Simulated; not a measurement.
# Calculations on GaAs

**1. Relaxation**

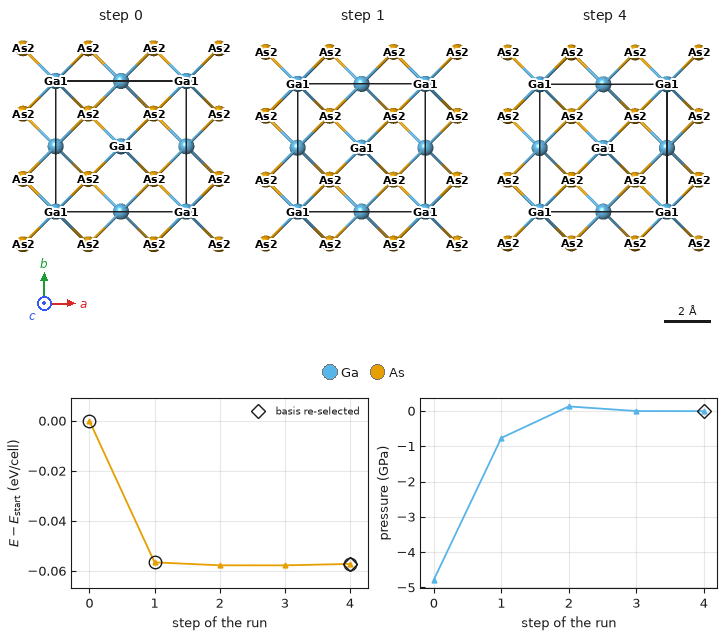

Frames of a relaxation of crystalline GaAs (set up in F-43m), marked on the history of the run. Style: ball-and-stick. Shown: the conventional cell (4 times the calculation's cell), along the c axis. Lengths and directions refer to the drawn axes.

Theory: DFT LDA, scalar-relativistic, plane waves, PAW.

Input file:
```yaml
crystal:
  lattice:
    - [0.0, 2.87509105, 2.87509105]
    - [2.87509105, 0.0, 2.87509105]
    - [2.87509105, 2.87509105, 0.0]
  atoms:
    - { symbol: Ga, position: [0.0, 0.0, 0.0] }
    - { symbol: As, position: [0.75, 0.75, 0.75] }
basis:
  ecutwfc: 420
kpoints:
  mp_grid: { grid: [12, 12, 12] }
hamiltonian:
  xc: lda
scf:
  occupations: { method: gaussian, width: 0.1 }
output:
  forces: true
  stress: true
  eigenvalues: true
  write_density: true
  write_potential: true
  elf: true
  volumetric_format: npy
relax:
  adjacent_minimum: "off"
  f_tol: 0.005
  max_steps: 80
  cell: { stress_tol: 0.05 }
```

Command:
```bash
dft run input.yaml --threads 4 --pin off --max-ram 8192MiB --backend cpu --events-out ev --progress --plain --runs-dir out
```

**Describe the path.**

The atoms keep their places relative to the cell (all moves are under 0.005 Å). Cell: a = b = c 5.750 → 5.603 Å (−2.6 %). Volume −7.5 %. Among the contacts that change: Ga1–As2 2.490 → 2.426 Å. The space group stays F-43m (No. 216). The energy falls by 57.2 meV per cell of the calculation in 3 accepted moves (4 points after the start). All forces vanish by symmetry, so only the cell relaxes. Pressure: −4.78 GPa at the start and −0.01 GPa at the end. At 1 point the geometry stayed and the basis and grid were re-selected for the new cell (energy shift of 0.6 meV per cell of the calculation at most each time). Energy changes below include the shifts from bases selected anew. From step 0 to 1: volume −6.5 %, energy −56.6 meV per cell of the calculation. From step 1 to 4: volume −1.0 %, energy −0.6 meV per cell of the calculation.

**2. Relaxation**

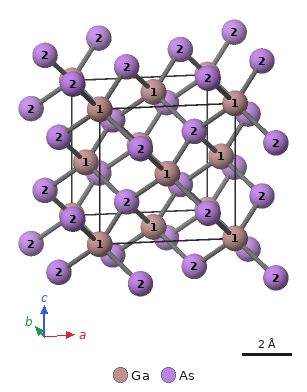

Starting structure of solid GaAs (set up in F-43m). Style: ball-and-stick. Shown: the conventional cell (4 times the calculation's cell), slightly off an axis. Lengths and directions refer to the drawn axes.

Method: DFT HSE06, scalar-relativistic, plane waves, PAW.

The input:
```yaml
crystal:
  lattice:
    - [0.0, 2.87509105, 2.87509105]
    - [2.87509105, 0.0, 2.87509105]
    - [2.87509105, 2.87509105, 0.0]
  atoms:
    - { symbol: Ga, position: [0.0, 0.0, 0.0] }
    - { symbol: As, position: [0.75, 0.75, 0.75] }
basis:
  ecutwfc: 420
kpoints:
  mp_grid: { grid: [8, 8, 8] }
hamiltonian:
  xc: hse06
scf:
  occupations: { method: gaussian, width: 0.02 }
output:
  forces: true
  stress: true
  eigenvalues: true
  write_density: true
  write_potential: true
  elf: true
  volumetric_format: npy
relax:
  adjacent_minimum: "off"
  f_tol: 0.005
  max_steps: 80
  cell: { stress_tol: 0.05 }
```

Run as
```bash
dft run input.yaml --threads 8 --pin off --max-ram 20480MiB --backend cpu --events-out ev --progress --plain --runs-dir out
```

What does the optimiser find from here?

Answer. Over 2 accepted moves (3 points after the start) the energy falls by 6.3 meV per atom. All forces vanish by symmetry, so only the cell relaxes. The pressure goes from −2.37 to 0.02 GPa. The SCF was repeated once at an unchanged geometry on a basis and grid sized afresh for the cell, which shifted the energy by 0.3 meV per atom at most. The atoms keep their places relative to the cell (all moves are under 0.005 Å). The drawn cell changes as follows: a = b = c 5.750 → 5.682 Å (−1.2 %); the volume changes by −3.5 %. Among the contacts that change: Ga1–As2 2.490 → 2.460 Å. The space group stays F-43m (No. 216). Cost: 52 s on 8 threads of Arm Neoverse V2, with other jobs on the host, peak memory 3.5 GiB.

The end point in the same view:

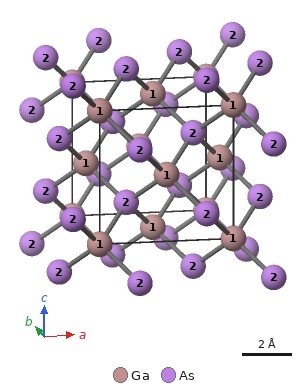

**3. A change**

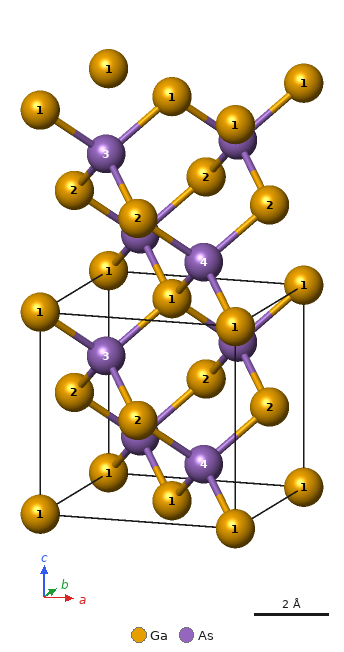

This is crystalline GaAs (set up in F-43m). A ball-and-stick model of the conventional cell (2 times the calculation's cell), repeated 1 × 1 × 2 with one cell outlined, seen slightly off an axis. Lengths and directions refer to the drawn axes.

Theory: DFT PBEsol, scalar-relativistic, plane waves, PAW. Set-up: plane-wave cutoff 420 eV; k-point mesh 10 × 10 × 6; occupations gaussian; smearing width 0.01 eV; no spin polarisation.

The variant: Biaxial strain in the a–b plane, −6.0 %, is applied. The c axis and the atoms are relaxed.

What does the calculation give for the changed structure?

Cell: a = b 5.658 → 5.318 Å (−6.0 %), c 5.658 → 5.956 Å (+5.3 %). Volume −7.0 %. No atom moves by more than 0.005 Å relative to the cell. Among the bonded contacts that change: As–Ga 2.450 → 2.399 Å. The space group (tolerance 0.01 Å) goes from F-43m (No. 216) to I-4m2 (No. 119). The energy rises by 67.8 meV per atom. The pressure goes from 0.0 to 5.7 GPa. The principal stresses (compression positive) are 0.0 GPa along c and 8.6 GPa across it.

The changed structure in the same view:

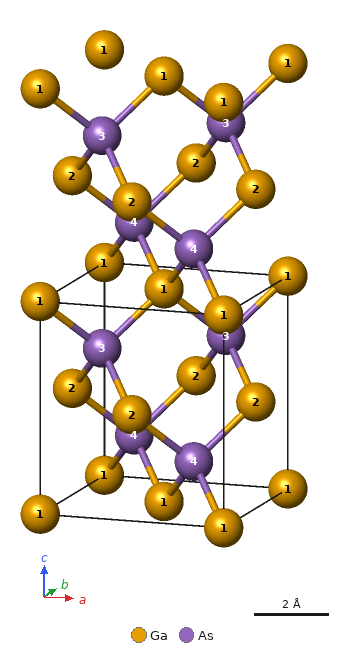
